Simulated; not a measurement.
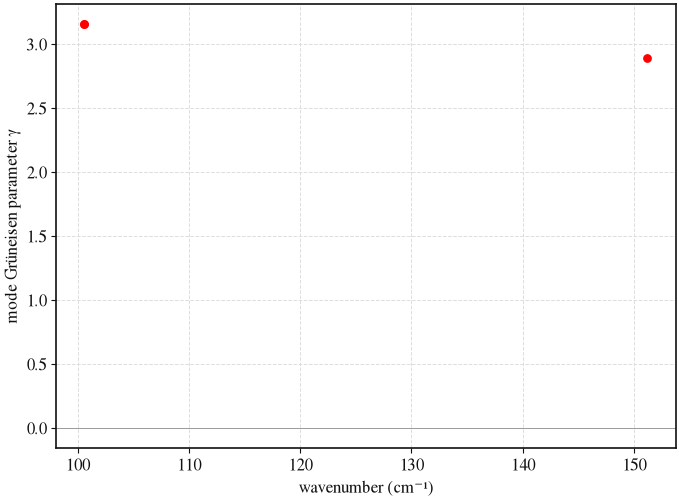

Figure. Mode Grüneisen parameters against frequency for HgPt, space group P4/mmm (No. 123).

They run from 2.89 to 3.16; none is negative, so every mode shown stiffens under compression.

How it was computed, with an electronic-structure code: mode Grüneisen parameters, minus d ln(frequency) over d ln(volume), from cells at 0.98 and 1.02 times the rest volume with shape and atoms relaxed, modes matched by rank; plane waves with PAW datasets, Γ-centred k mesh. Level: PBEsol, no spin polarisation.

- wave cutoff: 420 eV
- k mesh: 14×14×12
- occupations: Fermi–Dirac
- smearing width: 0.15 eV
- phonon method: linear response
- q mesh: 1×1×1

Starting cell:
```
CELL_PARAMETERS angstrom
2.97040 0.00000 0.00000
0.00000 2.97040 0.00000
0.00000 0.00000 3.89117
ATOMIC_POSITIONS crystal
Hg 0.00000 0.00000 0.00000
Pt 0.50000 0.50000 0.50000
```

Limits of the calculation: metal sensitive to the k mesh.

Input of one of the runs behind the figure:
```
crystal:
  lattice:
    - [2.9704046051, 0.0, 0.0]
    - [0.0, 2.9704046051, 0.0]
    - [0.0, 0.0, 3.8911719464]
  atoms:
    - { symbol: Hg, position: [0.0, 0.0, 0.0] }
    - { symbol: Pt, position: [0.5, 0.5, 0.5] }
basis:
  ecutwfc: 420
kpoints:
  mp_grid: { grid: [14, 14, 12] }
hamiltonian:
  xc: pbesol
scf:
  occupations: { method: fermi_dirac, width: 0.15 }
output:
  eigenvalues: true
phonons:
  method: dfpt
  eigenvectors: true
```

Command:
```bash
dft run input.yaml --threads 1 --pin off --max-ram 3072MiB --backend cpu --events-out ev --progress --plain --runs-dir out
```

Wall time of the runs: PBEsol fixed-volume relaxation (2 runs, 2 atoms), 17 to 21 s each; PBEsol cell relaxation (2 atoms), 37 s; PBEsol phonon run (3 runs), 1.7 to 1.8 min each. They ran on one thread of Arm Neoverse V2. This isn't a like-for-like benchmark. The hosts were shared, and the program was a development build.
